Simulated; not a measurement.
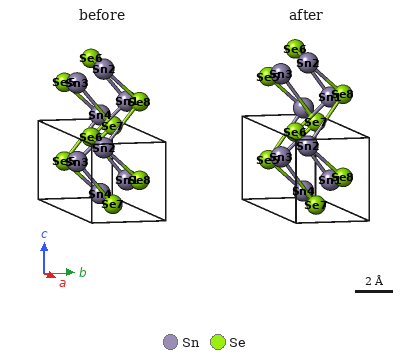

The structure of crystalline SnSe (built on the database structure type) before (left) and after (right) a relaxation, at one scale.

The picture is a ball-and-stick view of the cell of the calculation, repeated 1 × 1 × 2 with one cell outlined, seen slightly off an axis.

Theory: DFT, r2SCAN+rVV10, plane waves, PAW.

The input:
```yaml
crystal:
  lattice:
    - [11.5104048375, 0.0, 0.0]
    - [0.0, 4.1732909913, 0.0]
    - [0.0, 0.0, 4.3176701001]
  atoms:
    - { symbol: Sn, position: [0.6203096913, 0.75, 0.4130631959] }
    - { symbol: Sn, position: [0.8796903087, 0.25, 0.9130631959] }
    - { symbol: Sn, position: [0.3796903087, 0.25, 0.5869368041] }
    - { symbol: Sn, position: [0.1203096913, 0.75, 0.0869368041] }
    - { symbol: Se, position: [0.1427491434, 0.25, 0.5220513665] }
    - { symbol: Se, position: [0.6427491434, 0.25, 0.9779486335] }
    - { symbol: Se, position: [0.3572508566, 0.75, 0.0220513665] }
    - { symbol: Se, position: [0.8572508566, 0.75, 0.4779486335] }
kpoints:
  mp_grid: { grid: [2, 6, 6] }
hamiltonian:
  xc: r2scan
  dispersion: rvv10
scf:
  occupations: { method: fermi_dirac, width: 0.03 }
relax:
  f_tol: 0.01
  cell: {}
  max_steps: 120
output:
  write_density: true
  write_potential: true
  elf: true
  volumetric_format: npy
```

Launched with:
```bash
dft run input.yaml --threads 4 --pin off --max-ram 4608MiB --backend cpu --events-out ev --progress --plain --runs-dir out
```

> Summarise the run.

After 5 accepted moves (7 points after the start) the energy has fallen by 10.9 meV per atom. Largest force component: 0.11 eV/Å at the start, 0.003 eV/Å at the end. The pressure goes from 1.14 to 0.04 GPa. The line search rejected the trial step at point 3 of the run, counted from 0. At 1 point the geometry stayed and the basis and grid were re-selected for the new cell (energy shift of 0.1 meV per atom at most each time). The largest moves relative to the cell, 0.12 Å, are those of Sn1, Sn2, Sn3 and Sn4. Sn3 goes roughly along +c. Largest moves by element: Sn 0.12 Å, Se 0.06 Å. The volume changes by +5.1 %, with a 11.510 → 11.572 Å (+0.5 %), b 4.173 → 4.129 Å (−1.1 %), c 4.318 → 4.562 Å (+5.7 %). Near-neighbour distances that change, for instance: Sn1–Se6 3.220 → 3.446 Å, Sn1–Se6 (another image) 2.820 → 2.772 Å, Sn1–Se8 2.742 → 2.752 Å. Among the angles between lasting bonds that change: Sn1–Se6–Sn2 99.2° → 103.0°. The space group stays Pnma (No. 62). The run took 2.7 min on 4 threads of Arm Neoverse V2, on a shared host, peak memory 1.6 GiB.
